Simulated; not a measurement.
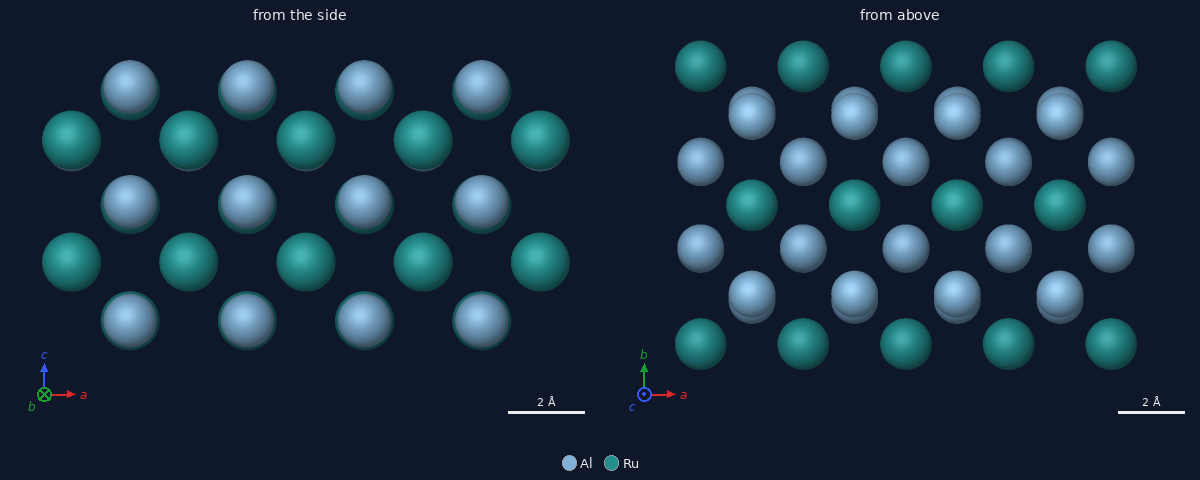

A spheres-only picture of a periodic slab, seen from the side and from above. The surface normal points up in side views; the vacuum is left out. 4×1 cells are drawn in the plane, with atoms at the edges repeated.

The cell holds 10 Al, 5 Ru. The slab was cut from bulk Al2Ru (I4/mmm).

### Are the two faces alike, and what ends them?

The top face ends in Al and Ru, the bottom face in Al and Ru. The two faces are alike.

### How far apart are the outermost atoms along the normal?

About 6 Å from the lowest to the highest atom.

### Count the planes and say what each contains, starting at the top.

Five planes: Al2Ru / Al2Ru / Al2Ru / Al2Ru / Al2Ru.

### Give the Miller indices of the face.

(1 0 0).

All computed values are from DFT r2SCAN, scalar-relativistic, plane waves, PAW. Settings: a cutoff energy of 500 eV, a 9×4×1 grid in reciprocal space, Gaussian smearing of 0.1 eV, no spin polarisation.

### What is the work function on either side?

4.27 eV at the top and 4.36 eV at the bottom.

The initial geometry was a structure based on an entry of the Materials Project, from which, or from its relaxed cell, a slab was cut. The atoms were relaxed in a fixed cell with DFT r2SCAN, scalar-relativistic, plane waves, PAW, but for six held in place.

Some atoms or directions were held in place while the rest relaxed, and force components of up to 1.5 eV/Å remain.

A run of the r2SCAN relaxation behind this (15 atoms in its input) took 14 min (wall time) on 2 threads of Intel Xeon at 2.5 GHz (Skylake/Cascade Lake), with a peak memory of 2.3 GiB. The command was `dft run input.yaml --threads 2 --pin off --max-ram 5120MiB --backend cpu --events-out ev --progress --plain --runs-dir out`. The host was shared, and the program was a development build.
